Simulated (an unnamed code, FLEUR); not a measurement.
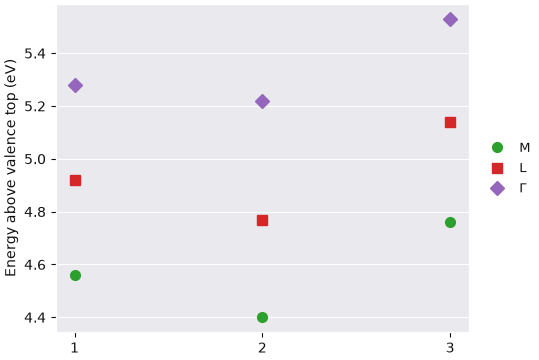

Lowest conduction level at each named k point, counted from the valence-band top at Γ, by several methods on one cell of C, space group P6_3/mmc (No. 194), 8 atoms in the cell, volume scaled by a factor 0.96; a = 2.488 Å, c = 8.126 Å (hexagonal axes). All runs are without spin-orbit coupling and carry no moments. The cell is at 22 GPa in PBE. In some of the methods the smallest gap lies off these points.

Which column is which method? They are PBE, r2SCAN+rVV10 and PBEsol.

1 is PBE; 2 is PBEsol; 3 is r2SCAN+rVV10.

| method | program | M (eV) | L (eV) | Γ (eV) |
| --- | --- | --- | --- | --- |
| PBEsol | FLEUR | 4.40 | 4.77 | 5.22 |
| PBE | unnamed code | 4.56 | 4.92 | 5.28 |
| r2SCAN+rVV10 | unnamed code | 4.76 | 5.14 | 5.53 |

Does r2SCAN+rVV10 shift these levels rigidly from PBE?

The shifts are +0.20 eV at M, +0.22 eV at L and +0.25 eV at Γ, and at points that aren't plotted +0.30 eV (A), +0.37 eV (K) and +0.29 eV (H): over the named points that both runs hold, a spread of 0.17 eV on a mean of 0.27 eV, so one shift doesn't describe them.

Settings. PBEsol: all-electron, 12×12×4 k mesh, Fermi-Dirac smearing of 0.05 eV (FLEUR MaX-R8.1 (later development tree)). PBE: unnamed-code PAW, 12×12×4 k mesh, 420 eV cutoff, Fermi-Dirac smearing of 0.05 eV (unnamed code). r2SCAN+rVV10: unnamed-code PAW, 12×12×4 k mesh, 500 eV cutoff, Fermi-Dirac smearing of 0.05 eV (unnamed code).

These are three of the 17 methods that were run on this cell. The runs come from different programs, which adds differences of its own. LDA, GGA and most meta-GGA functionals understate gaps. This is a hexagonal form of diamond, not graphite. r2SCAN+rVV10: the PAW data sets were made with another functional. Over all k points computed the smallest gap is 4.52 eV in PBE and 4.71 eV in r2SCAN+rVV10, from the valence top at Γ to the conduction bottom at (0, 0.417, 0) in reduced coordinates.

Time and hardware: PBE single point in the unnamed code, 1 s on 4 threads. The times give a sense of scale. The hosts were shared, so the times are rough. The unnamed code was a development build.
